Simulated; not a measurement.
**Two runs on Si**

System: Si (Cm, 8 atoms in the cell).
Method of run A: DFT PBE, scalar-relativistic, plane waves, PAW, no spin polarisation.

The structure derives from a Materials Project entry. Text and figures count atoms from 1; the logs count them from 0 in places.

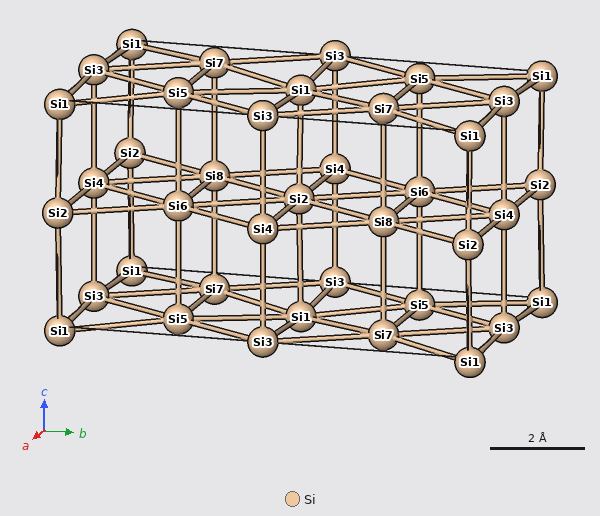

**Figure 1.** The structure as given in the input (ball-and-stick view of the cell 2 times as large as that of the calculation, set on its symmetry axes, seen slightly off an axis; atoms are numbered from 1 in the order of the input). Near neighbours in the crystal (not all of them lie inside the picture): Si has 8 Si at 2.36 to 2.79 Å.

## Input, run A
```yaml
crystal:
  lattice:
    - [0.0, 0.0, 4.9938171177]
    - [5.2842308228, 0.0, 0.0]
    - [-2.6421154115, 4.576278132, 0.0]
  atoms:
    - { symbol: Si, position: [0.0275081293, 0.0, 0.0275081293] }
    - { symbol: Si, position: [0.5, 0.0, 0.0] }
    - { symbol: Si, position: [0.0, 0.0, 0.5] }
    - { symbol: Si, position: [0.5, 0.0, 0.5] }
    - { symbol: Si, position: [0.0, 0.5, 0.0] }
    - { symbol: Si, position: [0.5, 0.5, 0.0] }
    - { symbol: Si, position: [0.0, 0.5, 0.5] }
    - { symbol: Si, position: [0.5, 0.5, 0.5] }
basis:
  ecutwfc: 420
kpoints:
  mp_grid: { grid: [12, 12, 12] }
hamiltonian:
  xc: pbe
scf:
  occupations: { method: gaussian, width: 0.15 }
output:
  forces: true
  stress: true
  eigenvalues: true
```

Launched with:
```bash
dft run input.yaml --threads 1 --pin off --max-ram 2560MiB --backend cpu --events-out ev --progress --plain --runs-dir out
```

Hardware: 1 thread of Intel Xeon (Granite Rapids), 32 GiB of memory available, shared host.

## Output, shortened to warnings, some set-up lines, iterations and results (run A)
```
Basis set: ecut = 420 eV, 2387 PW (Γ), exchange–correlation on 72×72×72 points (8 copies of the dense FFT grid, shifted against one another)
Symmetry: 2 space group operations
k-points: 476 of 1728 (time reversal used)
Initial density: superposition of atomic densities (neutral atoms: chi_scale 0, normalization atom), corrected by the library's trained network
[...]
SCF iter   1: F=—  HF=-5083.955977 eV  |F-HF|=—  |Δ(HF+E_count)|=         —  Δρ=1.31e-3  dr2=2.05e-3  ethr=1.77e-3  ⟨swp⟩=9.0  Hψ=71902  notcnv=0
SCF iter   2: F=—  HF=-5083.956818 eV  |F-HF|=—  |Δ(HF+E_count)|=   8.41e-4  Δρ=6.90e-4  dr2=5.87e-4  ethr=6.41e-6  ⟨swp⟩=2.1  Hψ=20931  notcnv=0  defer=1
SCF iter   3: F=—  HF=-5083.956828 eV  |F-HF|=—  |Δ(HF+E_count)|=   9.56e-6  Δρ=1.36e-4  dr2=2.55e-5  ethr=1.83e-6  ⟨swp⟩=2.4  Hψ=17973  notcnv=0  defer=1
SCF iter   4: F=—  HF=-5083.956721 eV  |F-HF|=—  |Δ(HF+E_count)|=   1.07e-4  Δρ=3.85e-5  dr2=1.69e-6  ethr=7.98e-8  ⟨swp⟩=2.0  Hψ=18052  notcnv=0  defer=1
SCF iter   5: F=-5083.956721 eV  HF=-5083.956721 eV  |F-HF|=1.59e-9  |Δ(HF+E_count)|=   2.65e-7  Δρ=3.21e-6  dr2=1.07e-8  ethr=5.29e-9  ⟨swp⟩=2.0  Hψ=18132  notcnv=0  defer=1
SCF iter   6: F=-5083.956721 eV  HF=-5083.956721 eV  |F-HF|=4.73e-11  |Δ(HF+E_count)|=   4.08e-9  Δρ=5.70e-7  dr2=3.57e-10  ethr=3.36e-11  ⟨swp⟩=6.5  Hψ=45616  notcnv=0
SCF 1 converged in 6 iterations: F = -5083.956721 eV  dr2 = 3.57e-10
SCF converged after 6 iterations
Free energy (F): -5083.956721 eV
Harris-Foulkes:  -5083.956721 eV  (|F-HF|=4.73e-11)
Internal energy: -5083.922205 eV  (E = F + TS)
E sigma→0 (E₀):  -5083.939463 eV
Entropy (-TS):   -0.034516 eV (-4.314 meV/atom)
Fermi energy:    9.885162 eV
--- Per-component energies (eV) ---
  E_band       = 138.977584
  E_kinetic    = 328.412358
  E_local      = -14.030876  (includes V_loc(G=0)·N_el)
  E_nonlocal   = 203.577615
  E_hartree    = 9.594371
  E_xc         = -446.762211
  E_vxc        = -381.119692  (∫ρ·V_xc dr)
  E_paw        = -4099.190282  (= ΣΔE_a)
  E_vpaw       = -17.050596  (= ΣTr[D̂ρ^β])
  E_aug_tail   = 0.000051  (compensation charges beyond the density's cutoff)
  E_ewald      = -1065.523230
  E_smearing   = -0.034516  (= −TS)
  E_closure    = 0.000000  (closes the sum)
  Σ components = -5083.956721   (vs F -5083.956721, Δ=0.00e0)
--- Forces (eV/Å), atoms counted from 1 ---
  atom   1  Si     0.22450819    -0.38885960    -0.90463691
  atom   2  Si     0.06180434    -0.10704825     0.71510584
  atom   3  Si    -0.19716295     0.34149625    -0.01715143
  atom   4  Si    -0.04289816     0.07430179     0.07836832
  atom   5  Si    -0.17645055    -0.12294828    -0.01202519
  atom   6  Si    -0.04360750     0.04930429     0.07618195
  atom   7  Si     0.19470161     0.09133652    -0.01202519
  atom   8  Si    -0.02089502     0.06241735     0.07618195
  max |Σ_I F_I| component: 6.67e-7 eV/Å
--- Stress (GPa, compression-positive) ---
        0.976102      -0.129754       0.008626
       -0.129754       1.125929      -0.014940
        0.008626      -0.014940      -0.283398
  P = ⅓ Tr σ = 0.6062 GPa (6.062 kbar)
```

Run B used a changed input.

## The two runs side by side

| quantity | run A | run B |
| --- | --- | --- |
| outcome | converged | converged |
| free energy per atom (eV) | −635.4946 | −635.5032 |
| energy per atom, smearing taken to zero (eV) | −635.4924 | −635.5010 |
| gap on the mesh (eV) | 0.00 | 0.00 |
| pressure (GPa) | 0.61 | 0.18 |
| largest force (eV/Å) | 1.010 | 0.474 |
| SCF iterations | 6 | 6 |
| irreducible k-points | 476 | 476 |
| plane waves at Γ | 2387 | 2387 |
| wall time (shared host) | 49 s | 50 s |

What was changed in the input?

The change (lines with − go, lines with + come):
```diff
-    - { symbol: Si, position: [0.0275081293, 0.0, 0.0275081293] }
+    - { symbol: Si, position: [-0.0137540646, 0.0, -0.0137540646] }
```

With the same functional and potentials, run B lies 8.6 meV per atom lower. The pressure goes from 0.61 to 0.18 GPa. The largest force goes from 1.010 to 0.474 eV/Å. The number of SCF iterations is the same.

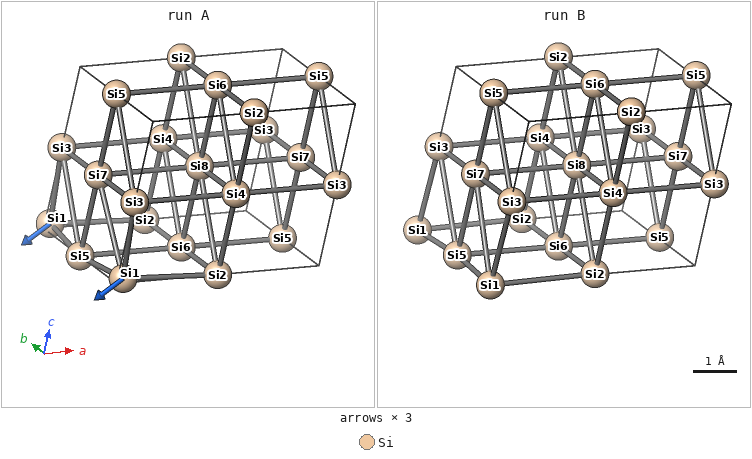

**Figure 2.** The two input geometries at one scale (ball-and-stick view of the cell of the calculation, seen slightly off an axis). The blue arrows on the first give the shifts of the atoms relative to the cell, magnified 3 times. The atom that moves furthest is Si1 (0.30 Å). The lattice vectors keep their values. Among the contacts that change: Si1–Si3 2.791 → 2.570 Å, Si1–Si2 2.638 → 2.429 Å, Si1–Si5 2.721 → 2.607 Å.

## Output, shortened to warnings, some set-up lines, iterations and results (run B)
```
Basis set: ecut = 420 eV, 2387 PW (Γ), exchange–correlation on 72×72×72 points (8 copies of the dense FFT grid, shifted against one another)
Symmetry: 2 space group operations
k-points: 476 of 1728 (time reversal used)
Initial density: superposition of atomic densities (neutral atoms: chi_scale 0, normalization atom), corrected by the library's trained network
[...]
SCF iter   1: F=—  HF=-5084.025032 eV  |F-HF|=—  |Δ(HF+E_count)|=         —  Δρ=1.18e-3  dr2=1.42e-3  ethr=1.77e-3  ⟨swp⟩=9.1  Hψ=72117  notcnv=0  defer=3
SCF iter   2: F=—  HF=-5084.025844 eV  |F-HF|=—  |Δ(HF+E_count)|=   8.12e-4  Δρ=6.16e-4  dr2=3.81e-4  ethr=4.44e-6  ⟨swp⟩=2.0  Hψ=21037  notcnv=0  defer=5
SCF iter   3: F=—  HF=-5084.025877 eV  |F-HF|=—  |Δ(HF+E_count)|=   3.25e-5  Δρ=1.23e-4  dr2=1.97e-5  ethr=1.19e-6  ⟨swp⟩=2.1  Hψ=18147  notcnv=0  defer=5
SCF iter   4: F=—  HF=-5084.025795 eV  |F-HF|=—  |Δ(HF+E_count)|=   8.23e-5  Δρ=3.16e-5  dr2=1.07e-6  ethr=6.17e-8  ⟨swp⟩=2.0  Hψ=18145  notcnv=0  defer=5
SCF iter   5: F=-5084.025795 eV  HF=-5084.025795 eV  |F-HF|=2.34e-9  |Δ(HF+E_count)|=   2.48e-7  Δρ=2.73e-6  dr2=6.95e-9  ethr=3.33e-9  ⟨swp⟩=2.0  Hψ=18137  notcnv=0  defer=5
SCF iter   6: F=-5084.025795 eV  HF=-5084.025795 eV  |F-HF|=1.82e-12  |Δ(HF+E_count)|=   3.53e-9  Δρ=4.24e-7  dr2=1.86e-10  ethr=2.17e-11  ⟨swp⟩=5.8  Hψ=44461  notcnv=0
SCF 1 converged in 6 iterations: F = -5084.025795 eV  dr2 = 1.86e-10
SCF converged after 6 iterations
Free energy (F): -5084.025795 eV
Harris-Foulkes:  -5084.025795 eV  (|F-HF|=1.82e-12)
Internal energy: -5083.990422 eV  (E = F + TS)
E sigma→0 (E₀):  -5084.008108 eV
Entropy (-TS):   -0.035373 eV (-4.422 meV/atom)
Fermi energy:    9.883646 eV
--- Per-component energies (eV) ---
  E_band       = 139.188934
  E_kinetic    = 328.073109
  E_local      = -12.319139  (includes V_loc(G=0)·N_el)
  E_nonlocal   = 203.370208
  E_hartree    = 9.023175
  E_xc         = -446.636556
  E_vxc        = -380.963872  (∫ρ·V_xc dr)
  E_paw        = -4099.147553  (= ΣΔE_a)
  E_vpaw       = -17.017753  (= ΣTr[D̂ρ^β])
  E_aug_tail   = 0.000050  (compensation charges beyond the density's cutoff)
  E_ewald      = -1066.353716
  E_smearing   = -0.035373  (= −TS)
  E_closure    = 0.000000  (closes the sum)
  Σ components = -5084.025795   (vs F -5084.025795, Δ=0.00e0)
--- Forces (eV/Å), atoms counted from 1 ---
  atom   1  Si    -0.10827813     0.18754323     0.42124046
  atom   2  Si    -0.02721341     0.04713501    -0.32069458
  atom   3  Si     0.09000261    -0.15588910     0.00258582
  atom   4  Si     0.02123760    -0.03678461    -0.03594826
  atom   5  Si     0.08747319     0.06044372     0.00230211
  atom   6  Si     0.02133238    -0.02562787    -0.03589378
  atom   7  Si    -0.09608240    -0.04553214     0.00230211
  atom   8  Si     0.01152819    -0.03128832    -0.03589378
  max |Σ_I F_I| component: 8.65e-8 eV/Å
--- Stress (GPa, compression-positive) ---
        0.781365      -0.028024       0.000904
       -0.028024       0.813724      -0.001566
        0.000904      -0.001566      -1.068530
  P = ⅓ Tr σ = 0.1755 GPa (1.755 kbar)
```
